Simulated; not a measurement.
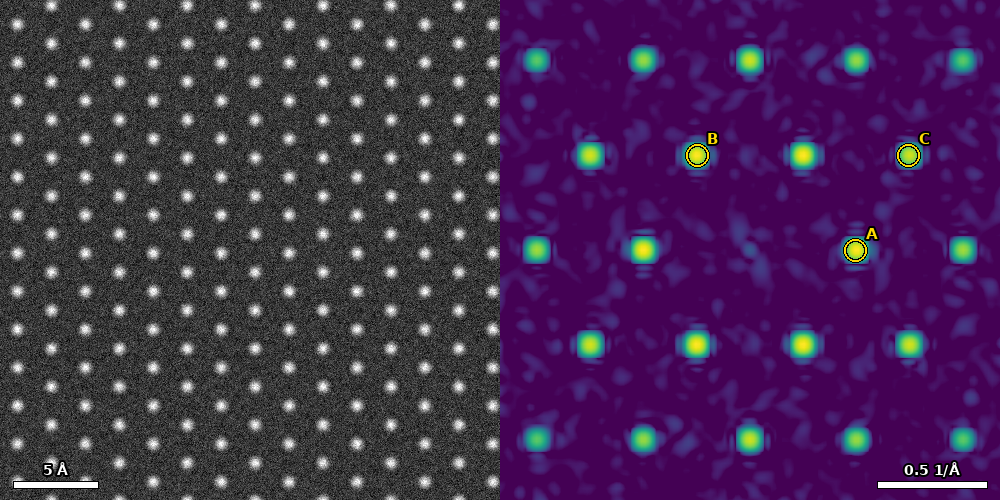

Phase-contrast TEM-like image of a crystal. Simulated in the weak-phase-object approximation with neutral-atom potentials: 300 kV, Cs = −13 µm, defocus +61 Å (negative is underfocus), defocus spread 8 Å, aperture 1.52 1/Å. Shot noise was added.

The right panel is the modulus of the image's Fourier transform on a logarithmic scale.

Which lattice spacings do the marked spots stand for, and what angle do A and B enclose?

A: 2.0 Å, B: 2.0 Å, C: 1.2 Å; A and B enclose about 119°.

The crystal is Cu (I4/mmm, No. 139) along [111]; the spots are (1 -1 0), (0 1 -1) and (2 -1 -1). Structure used: the end point of a relaxation with DFT r2SCAN, scalar-relativistic, plane waves, PAW.

The r2SCAN cell relaxation behind this took 1.8 min of wall time on one thread (processor not recorded). The program was a development build.
